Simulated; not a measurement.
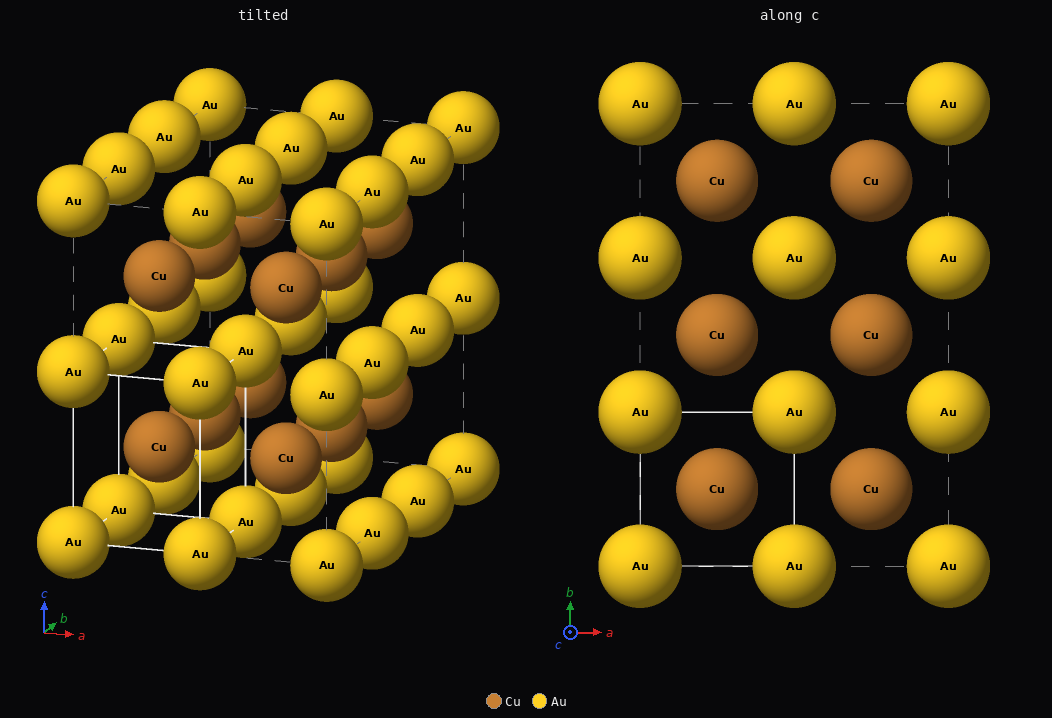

This spheres-only model is shown slightly off an axis and along the c axis. Solid lines give the conventional unit cell, repeated here 2×3×2 times. Cell: a = 2.800 Å, b = 2.800 Å, c = 3.670 Å, α = 90.00°, β = 90.00°, γ = 90.00°.

- The material is CuAu.
- It is primitive tetragonal, space group P4/mmm (No. 123).
- The prototype is CuAu (L1₀) type.
- The cell has 2 atoms, namely 1 Cu, 1 Au.
- Cu is linked to eight Au and four Cu in a cuboctahedral arrangement (about 2.7 Å to Au, 2.8 Å to Cu). Au is coordinated by eight Cu and four Au in a cuboctahedral arrangement (about 2.7 Å to Cu, 2.8 Å to Au).

The starting point was a structure as deposited in the Crystallography Open Database. Earlier steps of the study may have refined or changed the cell and positions. It went into a calculation with the program.

A run of the PBEsol single point behind this (2 atoms in its input) took 2.1 s of wall time on one thread of Arm Neoverse V2, with a peak memory of 0.3 GiB. The host was shared, and the program was a development build.
